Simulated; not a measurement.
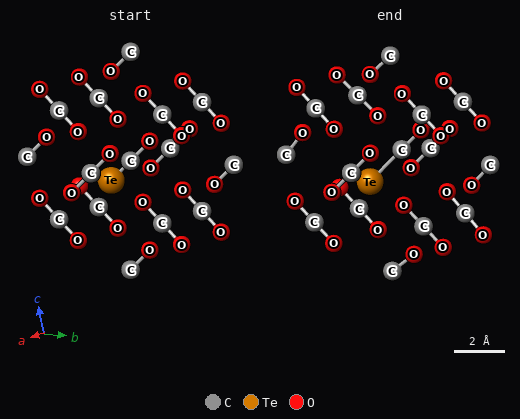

The structure of a defect cell of composition TeC$_{16}$O$_{31}$ before (left) and after (right) a relaxation, at one scale.

The picture is a ball-and-stick view of the atoms within 5.0 Å of the atom that moves most (axes of the cell of the calculation (origin shifted)), seen slightly off an axis.

Case: Te on a O site (f), charge +0, atoms relaxed at the host's cell.

These are results of an electronic-structure code, DFT PBE+D3(BJ), scalar-relativistic, plane waves, PAW, not measurements. Set-up: plane-wave cutoff 420 eV; k-point mesh 2 × 2 × 2; occupations gaussian; smearing width 0.01 eV; no spin polarisation; atoms relaxed in a fixed cell; force threshold 0.025 eV/Å; at most 45 steps.

> Describe what moved and what it gained.

The energy falls by 30.457 eV per cell of the calculation in 6 accepted moves (7 points after the start). Largest force component: 100 eV/Å at the start, 0.022 eV/Å at the end. 1 step only repeated the SCF at the same geometry. The largest moves, 0.67 Å, are those of C and O atoms. Largest moves by element: C 0.67 Å, O 0.67 Å, Te 0.07 Å. The lattice vectors keep their values. Some distances before and after: C–Te 1.169 → 1.913 Å, O–Te 2.338 → 3.081 Å.

Run time: the PBE+D3(BJ) relaxation behind this (48 atoms in its input) took 2.5 min on 4 threads of Intel Xeon Platinum 8488C (Sapphire Rapids), with a peak memory of 2.9 GiB. Launch command: `dft run input.yaml --threads 4 --pin off --max-ram 6144MiB --backend cpu --events-out ev --progress --plain --runs-dir out`. The machine was shared, so the time is rough. The program was a development build.
